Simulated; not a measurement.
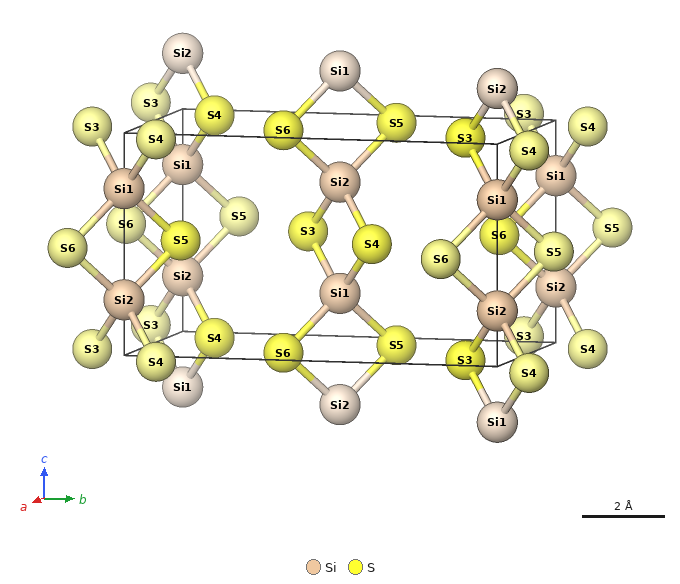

**Figure 1.** The input geometry (ball-and-stick view of the cell 2 times as large as that of the calculation, set on its symmetry axes, seen slightly off an axis; neighbours outside the cell are drawn fainter; atoms are numbered from 1 in the order of the input). Near neighbours in the crystal (not all of them lie inside the picture): Si has 4 S at 2.13 Å; S has 2 Si at 2.13 Å.

**Band-structure calculation, with input and output: SiS2**

The run: band-structure calculation of SiS2 (Ibam, 6 atoms in the cell). Method and program: DFT, r2SCAN+rVV10, plane waves, PAW, no spin polarisation.

The structure derives from a Materials Project entry. The geometry comes from this level: r2scan-rvv10. Figures and captions count atoms from 1; the log counts them from 0 in places.

Input file:
```yaml
crystal:
  lattice:
    - [-2.7696596973, 4.7719510159, 2.7628059585]
    - [2.7696596973, -4.7719510159, 2.7628059585]
    - [2.7696596973, 4.7719510159, -2.7628059585]
  atoms:
    - { symbol: Si, position: [0.75, 0.75, 0.0] }
    - { symbol: Si, position: [0.25, 0.25, 0.0] }
    - { symbol: S, position: [0.8815462745, 0.7892826355, 0.6708289099] }
    - { symbol: S, position: [0.1184537255, 0.2107173645, 0.3291710901] }
    - { symbol: S, position: [0.6184537255, 0.2892826355, 0.907736361] }
    - { symbol: S, position: [0.3815462745, 0.7107173645, 0.092263639] }
kpoints:
  mp_grid: { grid: [8, 8, 8] }
  band_path:
    path:
      - [0.0, 0.0, 0.0]
      - [0.5, -0.5, 0.5]
      - [0.3342172154, -0.3342172154, 0.6657827846]
      - [-0.3342172154, 0.3342172154, 0.3342172154]
      - [0.333800927, 0.333800927, -0.333800927]
      - [0.666199073, -0.333800927, 0.333800927]
      - [0.0, 0.5, 0.0]
      - [0.25, 0.25, 0.25]
      - [0.5, 0.0, 0.0]
    npoints: 1
hamiltonian:
  xc: r2scan
  dispersion: rvv10
scf:
  occupations: { method: fermi_dirac, width: 0.03 }
  n_extra_bands: 5
output:
  forces: true
  stress: true
  eigenvalues: true
  write_density: true
  write_potential: true
  elf: true
  volumetric_format: npy
```

Run on 2 threads of Arm Neoverse V2, 24 GiB of memory available, shared host.

Launched with:
```bash
dft run input.yaml --threads 2 --pin off --max-ram 2211MiB --backend cpu --events-out ev --progress --plain --runs-dir out
```

What the program printed:
```
scf.n_extra_bands = 5 over 16 filled bands (N_el = 32.0): the run solves 21 bands
Engine: dft, aarch64-unknown-linux-gnu
Pseudopotentials: kind: paw
Pseudopotential: Si, paw, valence charge 4, recommended cutoff 500 eV (meta_gga), Si.paw
Pseudopotential: S, paw, valence charge 6, recommended cutoff 500 eV (meta_gga), S.paw
Functional definition: r2SCAN+rVV10
  parameter k0 = 0.174
  parameter k1 = 0.065
  parameter a1 = 4.9479
  exchange = r2scan_x(k0 = k0, k1 = k1, a1 = a1)
  correlation = r2scan_c + rvv10(11.95, 0.0093)
Crystal: 6 atoms, lattice volume = 146.060 Å³
Basis set: ecut = 500 eV, 3737 PW (Γ), exchange–correlation on 216×216×216 points (64 copies of the dense FFT grid, shifted against one another)
Bands: 21, of which v1, the nominal top of the filled ones, is band 16 counted from 1 (15 counted from 0)
Symmetry: 8 space group operations
Space group: Ibam (ITA 72), of the structure as read, at distance tolerance 5.3e-5 Å
k-points: 95 of 512
Non-local potential: Si, projectors of the file, l = 0: 2, l = 1: 2, l = 2: 2
Non-local potential: S, projectors of the file, l = 0: 2, l = 1: 2, l = 2: 2
PAW form: soft (Blöchl's): semilocal exchange-correlation on the pseudo side does not see the compensation charge
rVV10 density: all electrons in the spheres
PAW frozen core: Si, regenerated for the run's functional (the file was generated under x = pbe(κ = 0.804, μ = 0.2195149727645171), c = pbe(β = 0.06672455060314922))
PAW frozen core: S, regenerated for the run's functional (the file was generated under x = pbe(κ = 0.804, μ = 0.2195149727645171), c = pbe(β = 0.06672455060314922))
PAW one-centre angular grid: Si, 302 points (default); XC on 160 Gauss nodes
PAW one-centre angular grid: S, 302 points (default); XC on 160 Gauss nodes
Initial density: superposition of atomic densities (neutral atoms: chi_scale 0, normalization atom), corrected by the library's trained network
Initial wavefunctions: pseudopotential atomic-orbital guess
Functional: x = r2scan, c = r2scan + rvv10(b = 11.95, C = 0.0093); τ floored in thin density (d = 2e-4 eV/Å³)
SCF iter   1: F=—  HF=-4902.578909 eV  |F-HF|=—  |Δ(HF+E_count)|=         —  Δρ=4.73e-3  dr2=5.10e-2  dr2_τ=1.02e-1  ethr=1.77e-3  ⟨swp⟩=7.6  Hψ=12999  notcnv=0
preconditioner: auto → Resta (q_TF=auto, 2.118 Å⁻¹)  ε∞=3.7  [insulator: Δε(μ)=3.129 eV  Ē_g=10.637 eV  σ=0.030 eV  W_gap=1.00  n_scr=22 (ndim 8)  ℏωp=17.4 eV  f_vac=0.009  D(μ)=0.00/eV (n_scr^D=0)  ε∞_Penn≈3.7]
SCF iter   2: F=—  HF=-4902.633402 eV  |F-HF|=—  |Δ(HF+E_count)|=   5.45e-2  Δρ=2.95e-3  dr2=1.47e-2  dr2_τ=1.63e-4  ethr=1.59e-4  ⟨swp⟩=2.6  Hψ=4528  notcnv=0  defer=95
SCF iter   3: F=—  HF=-4902.628079 eV  |F-HF|=—  |Δ(HF+E_count)|=   5.32e-3  Δρ=3.34e-4  dr2=2.50e-4  dr2_τ=3.88e-5  ethr=4.60e-5  ⟨swp⟩=2.9  Hψ=3481  notcnv=0  defer=95
SCF iter   4: F=—  HF=-4902.628103 eV  |F-HF|=—  |Δ(HF+E_count)|=   2.40e-5  Δρ=1.52e-4  dr2=2.95e-5  dr2_τ=6.39e-7  ethr=7.80e-7  ⟨swp⟩=2.0  Hψ=3345  notcnv=0  defer=95
SCF iter   5: F=—  HF=-4902.628160 eV  |F-HF|=—  |Δ(HF+E_count)|=   5.78e-5  Δρ=4.07e-5  dr2=5.06e-6  dr2_τ=4.00e-7  ethr=9.21e-8  ⟨swp⟩=2.5  Hψ=3628  notcnv=0  defer=95
SCF iter   6: F=—  HF=-4902.628160 eV  |F-HF|=—  |Δ(HF+E_count)|=   1.63e-7  Δρ=1.11e-5  dr2=2.05e-7  dr2_τ=5.21e-9  ethr=1.58e-8  ⟨swp⟩=2.2  Hψ=3174  notcnv=0  defer=95
SCF iter   7: F=-4902.628160 eV  HF=-4902.628160 eV  |F-HF|=2.52e-9  |Δ(HF+E_count)|=   1.38e-7  Δρ=1.43e-6  dr2=3.93e-9  dr2_τ=1.43e-10  ethr=3.13e-10  ⟨swp⟩=15.5  Hψ=16616  notcnv=0
SCF 1 converged in 7 iterations: F = -4902.628160 eV  dr2 = 3.93e-9
  greatest PAW one-centre occupation: 0.883 electrons in one spin orbital (limit 2), on the S atom at site 5 (counted from 0), in its partial waves of l = 0
```

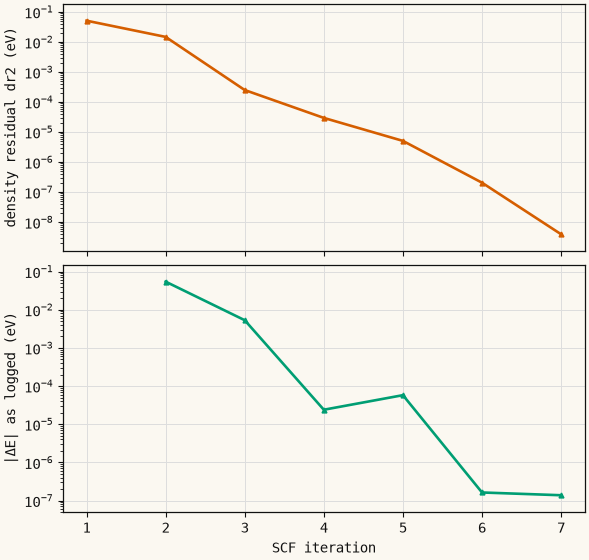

**Figure 2.** Convergence of the self-consistent field: density residual dr2 and size of the energy change against the SCF iteration. The residual falls at every step.

```
NSCF: frozen V_eff on 9 k-points
SCF converged after 7 iterations
Free energy (F): -4902.628160 eV
Harris-Foulkes:  -4902.628160 eV  (|F-HF|=2.52e-9)
Internal energy: -4902.628160 eV  (E = F + TS)
E sigma→0 (E₀):  -4902.628160 eV
Fermi energy:    4.355971 eV
--- Per-component energies (eV) ---
  E_band       = -95.292295
  E_kinetic    = 512.529795
  E_local      = -827.032415  (includes V_loc(G=0)·N_el)
  E_nonlocal   = 160.699954
  E_hartree    = 270.501266
  E_xc         = -467.621079
  E_vxc        = -480.165945  (∫ρ·V_xc dr)
  E_paw        = -3476.865791  (= ΣΔE_a)
  E_vpaw       = -25.387148  (= ΣTr[D̂ρ^β])
  E_aug_tail   = 0.000009  (compensation charges beyond the density's cutoff)
  E_vtau       = 23.060969  (kinetic-family band-sum trace: ∫τ·v_τ [+ j·A + Jᵃ·Aᵃ] dr)
  E_ewald      = -1074.247966
  E_core_change = -0.591933  (= ΣΔE_core)
  E_smearing   = -0.000000  (= −TS)
  E_closure    = 0.000000  (closes the sum)
  Σ components = -4902.628160   (vs F -4902.628160, Δ=0.00e0)
--- Forces (eV/Å), atoms counted from 1 ---
  atom   1  Si     0.00000000     0.00000000     0.00000000
  atom   2  Si     0.00000000     0.00000000     0.00000000
  atom   3  S     -0.00863141    -0.00571533     0.00000000
  atom   4  S      0.00863141     0.00571533     0.00000000
  atom   5  S     -0.00863141     0.00571533     0.00000000
  atom   6  S      0.00863141    -0.00571533     0.00000000
  max |Σ_I F_I| component: 1.73e-18 eV/Å
--- Stress (GPa, compression-positive) ---
        0.033201       0.000000       0.000000
        0.000000       0.021805       0.000000
        0.000000       0.000000      -0.009234
  P = ⅓ Tr σ = 0.0153 GPa (0.153 kbar)
--- Band table (eV; the first three rows and the last of 95) ---
  k-point 0: bands = ["-12.5813", "-10.3630", "-9.7607", "-9.5981", "-5.0187", "-3.3880", "-2.2058", "-1.3706", "-1.1875", "-0.1991", "-0.1953", "0.6841", "1.0898", "1.9679", "2.0462", "2.1818", "6.5554", "7.1212", "7.3096", "8.7868", "9.3219"]
  k-point 1: bands = ["-12.5611", "-10.3650", "-9.7837", "-9.6242", "-5.0230", "-3.3280", "-2.2179", "-1.3318", "-1.1984", "-0.2252", "-0.1506", "0.7977", "1.0540", "1.7367", "1.9838", "2.3002", "6.7121", "7.1886", "7.5121", "8.6133", "9.1476"]
  k-point 2: bands = ["-12.5102", "-10.3686", "-9.8529", "-9.6762", "-5.0333", "-3.1778", "-2.2310", "-1.3198", "-1.1329", "-0.2968", "0.0229", "0.9573", "1.0347", "1.1776", "1.9226", "2.5143", "7.1647", "7.2814", "7.8991", "8.2445", "8.7647"]
  k-point 94: bands = ["-12.4011", "-10.4050", "-9.9935", "-9.7890", "-5.1854", "-2.8508", "-1.7938", "-0.9604", "-0.8101", "0.3379", "0.4088", "0.5716", "0.6345", "0.7411", "1.2928", "2.4983", "5.9354", "7.0161", "7.2773", "8.2400", "8.3259"]
```

File rho_z.tsv:
```
# z_ang	rho[e/angstrom^3]
# format = dft-planar-average/11
# lattice	-2.769659697	4.771951016	2.762805958
# lattice	2.769659697	-4.771951016	2.762805958
# lattice	2.769659697	4.771951016	-2.762805958
# sites	6
# site	14	0.000000000	0.000000000	4.144208938
# site	14	0.000000000	0.000000000	1.381402979
# site	16	1.602428913	3.641440264	2.762805959
# site	16	1.167230784	1.130510752	0.000000000
# site	16	1.602428913	5.902461768	0.000000000
# site	16	1.167230784	-1.130510752	2.762805958
0.000000	3.341320e-1
0.114269	3.316323e-1
0.228539	3.248300e-1
0.342808	3.155153e-1
0.457077	3.058232e-1
0.571347	2.974061e-1
0.685616	2.909038e-1
0.799885	2.858920e-1
0.914155	2.812354e-1
1.028424	2.756120e-1
1.142694	2.679544e-1
1.256963	2.576722e-1
1.371232	2.446972e-1
1.485502	2.294635e-1
1.599771	2.128637e-1
1.714040	1.961363e-1
1.828310	1.806385e-1
1.942579	1.675222e-1
2.056848	1.574137e-1
2.171118	1.502227e-1
2.285387	1.451691e-1
2.399656	1.410604e-1
2.513926	1.367583e-1
2.628195	1.316488e-1
2.742465	1.259040e-1
2.856734	1.204169e-1
2.971003	1.164214e-1
3.085273	1.149558e-1
3.199542	1.164214e-1
3.313811	1.204169e-1
3.428081	1.259040e-1
3.542350	1.316488e-1
3.656619	1.367583e-1
3.770889	1.410604e-1
3.885158	1.451691e-1
3.999427	1.502227e-1
4.113697	1.574137e-1
4.227966	1.675222e-1
4.342236	1.806385e-1
4.456505	1.961363e-1
4.570774	2.128637e-1
4.685044	2.294635e-1
4.799313	2.446972e-1
4.913582	2.576722e-1
5.027852	2.679544e-1
5.142121	2.756120e-1
5.256390	2.812354e-1
5.370660	2.858920e-1
5.484929	2.909038e-1
5.599198	2.974061e-1
5.713468	3.058232e-1
5.827737	3.155153e-1
5.942006	3.248300e-1
6.056276	3.316323e-1
```

File v_z.tsv:
```
# z_ang	v_es[eV]	v_tot[eV]
# format = dft-planar-average/11
# xc	r2scan
# density_cutoff_ev	2500
# datasets	Si=:simpson_from_first_knot:soft:shift=0	S=:simpson_from_first_knot:soft:shift=0
# lattice	-2.769659697	4.771951016	2.762805958
# lattice	2.769659697	-4.771951016	2.762805958
# lattice	2.769659697	4.771951016	-2.762805958
# sites	6
# site	14	0.000000000	0.000000000	4.144208938
# site	14	0.000000000	0.000000000	1.381402979
# site	16	1.602428913	3.641440264	2.762805959
# site	16	1.167230784	1.130510752	0.000000000
# site	16	1.602428913	5.902461768	0.000000000
# site	16	1.167230784	-1.130510752	2.762805958
0.000000	-6.391108e0	-1.779734e1
0.114269	-6.185124e0	-1.755786e1
0.228539	-5.604484e0	-1.691712e1
0.342808	-4.741797e0	-1.596867e1
0.457077	-3.705771e0	-1.477648e1
0.571347	-2.585647e0	-1.346692e1
0.685616	-1.443935e0	-1.212809e1
0.799885	-3.327052e-1	-1.079358e1
0.914155	6.702942e-1	-9.557187e0
1.028424	1.489267e0	-8.491991e0
1.142694	2.117334e0	-7.583429e0
1.256963	2.625566e0	-6.774234e0
1.371232	3.084011e0	-6.024907e0
1.485502	3.504942e0	-5.364374e0
1.599771	3.878335e0	-4.805414e0
1.714040	4.191969e0	-4.308981e0
1.828310	4.446817e0	-3.850913e0
1.942579	4.660699e0	-3.394258e0
2.056848	4.850376e0	-2.901164e0
2.171118	5.028363e0	-2.423091e0
2.285387	5.210492e0	-2.009795e0
2.399656	5.416354e0	-1.618654e0
2.513926	5.666987e0	-1.217981e0
2.628195	5.972531e0	-8.509993e-1
2.742465	6.316772e0	-5.670140e-1
2.856734	6.650960e0	-3.435553e-1
2.971003	6.902097e0	-1.451707e-1
3.085273	6.996121e0	-5.303593e-2
3.199542	6.902097e0	-1.451707e-1
3.313811	6.650960e0	-3.435553e-1
3.428081	6.316772e0	-5.670140e-1
3.542350	5.972531e0	-8.509993e-1
3.656619	5.666987e0	-1.217981e0
3.770889	5.416354e0	-1.618654e0
3.885158	5.210492e0	-2.009795e0
3.999427	5.028363e0	-2.423091e0
4.113697	4.850376e0	-2.901164e0
4.227966	4.660699e0	-3.394258e0
4.342236	4.446817e0	-3.850913e0
4.456505	4.191969e0	-4.308981e0
4.570774	3.878335e0	-4.805414e0
4.685044	3.504942e0	-5.364374e0
4.799313	3.084011e0	-6.024907e0
4.913582	2.625566e0	-6.774234e0
5.027852	2.117334e0	-7.583429e0
5.142121	1.489267e0	-8.491991e0
5.256390	6.702942e-1	-9.557187e0
5.370660	-3.327052e-1	-1.079358e1
5.484929	-1.443935e0	-1.212809e1
5.599198	-2.585647e0	-1.346692e1
5.713468	-3.705771e0	-1.477648e1
5.827737	-4.741797e0	-1.596867e1
5.942006	-5.604484e0	-1.691712e1
6.056276	-6.185124e0	-1.755786e1
```

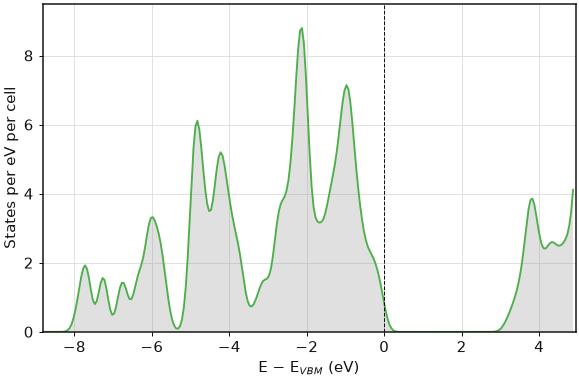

**Figure 3.** Density of states (the curve is built from the levels of the k mesh with Gaussians 0.3 eV wide, which also blur the band edges), with energies from the valence-band top. There is a gap of 3.14 eV on the k-point mesh. Small ripples come from the finite k-point mesh.

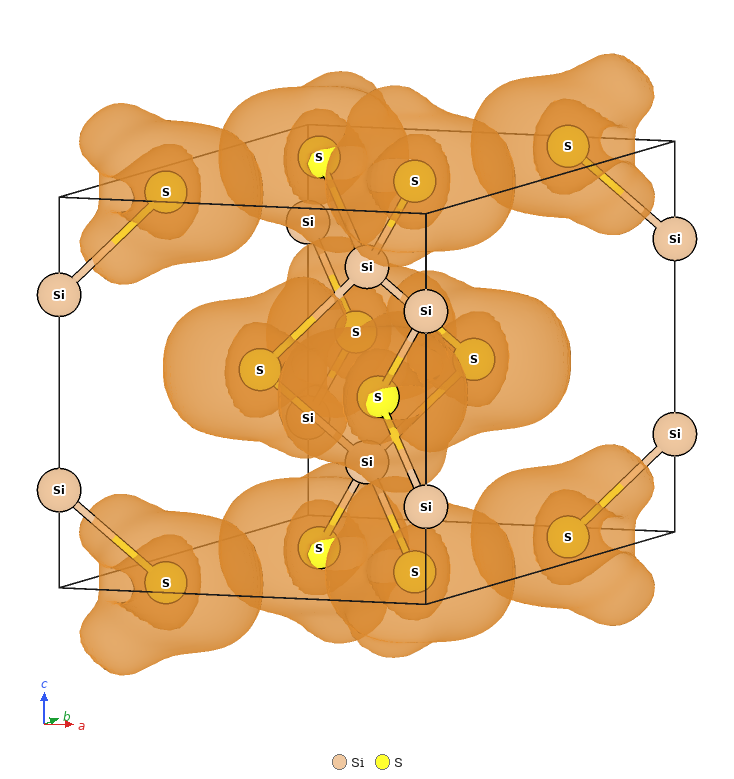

**Figure 4.** Isosurface of the ELF at 0.75 (orange), seen slightly off an axis. Core shells and regions of very low density are left out. Sticks mark near contacts. The outline is the cell set on symmetry axes. Values along some short contacts: Si–S (2.13 Å): the ELF peaks at about 0.90 between the atoms, which marks a covalent bond. The plotted fields are those of the smooth pseudo-waves, so they aren't physical inside the PAW spheres.

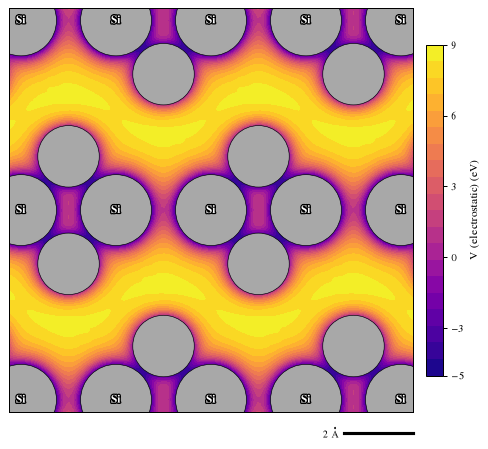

**Figure 5.** Electrostatic potential (local pseudopotential plus Hartree) felt by an electron on the (11̄0) plane of the conventional cell. Grey discs, where drawn, cover atomic cores. Outside the cores the potential energy rises away from the atoms and is highest about 1.8 Å from the nearest atoms; outside the discs it spans about 13 eV, and its zero is arbitrary.

Key numbers:

- outcome: converged
- space group (tolerance 0.01 Å): Ibam (72)
- electrons treated: 32
- free energy: −4902.6282 eV
- Fermi energy: 4.356 eV
- gap on the k-point mesh: 3.14 eV
- pressure: 0.02 GPa
- largest force (length of the vector): 0.010 eV/Å
- wall time: 31 s (CPU time 61 s)
- peak memory: 1.3 GiB
